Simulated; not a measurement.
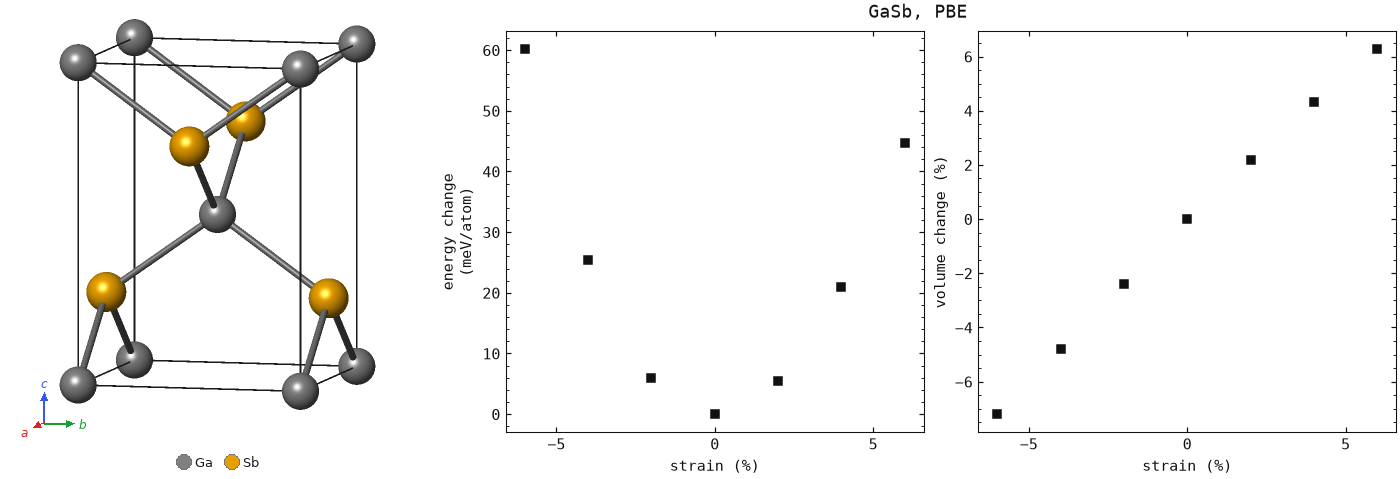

The figure shows the energy change and volume change against strain for GaSb, space group F-43m (No. 216). The cell is drawn beside the plot.

Cell as given: a = 4.395 Å, b = 4.395 Å, c = 6.215 Å, α = 90.00°, β = 90.00°, γ = 90.00°; 4 atoms.

Calculation: energy, stress and cell of a relaxed crystal along a series of strains, atoms and what the cell freedom names relaxed within the symmetry; plane waves with PAW datasets, Γ-centred k mesh; energies extrapolated to zero smearing. Level: PBE, no spin polarisation.

- wave cutoff: 420 eV
- k mesh: 10×10×8
- occupations: Gaussian
- smearing width: 0.1 eV
- strain kind: biaxial in the ab plane
- cell freedom: length and tilt of c free

Question: Does the undistorted structure sit at the bottom of the curve?

Answer: Yes: the energy rises on both sides of the starting structure, which is therefore a minimum along this path.

Question: Read off the course of the volume change.

Answer: It rises from −7.20 % at strain −6 % to 6.26 % at 6 %.

Note: a crossing between the sampled k points may be missed; the gap is small or closes, and spin-orbit coupling could change it.

The computed values:

| strain (%) | energy change (meV/atom) | volume change (%) |
| --- | --- | --- |
| −6 | 60.11 | −7.20 |
| −4 | 25.41 | −4.80 |
| −2 | 6.01 | −2.40 |
| 0 | 0.00 | 0.00 |
| 2 | 5.51 | 2.18 |
| 4 | 20.97 | 4.31 |
| 6 | 44.75 | 6.26 |

Wall-clock times with 4 atoms in the input: PBE single point, 12 s; PBE cell relaxation (6 runs), 52 to 65 s each. They ran on one thread (processor not recorded). This isn't a like-for-like benchmark. The program was a development build.
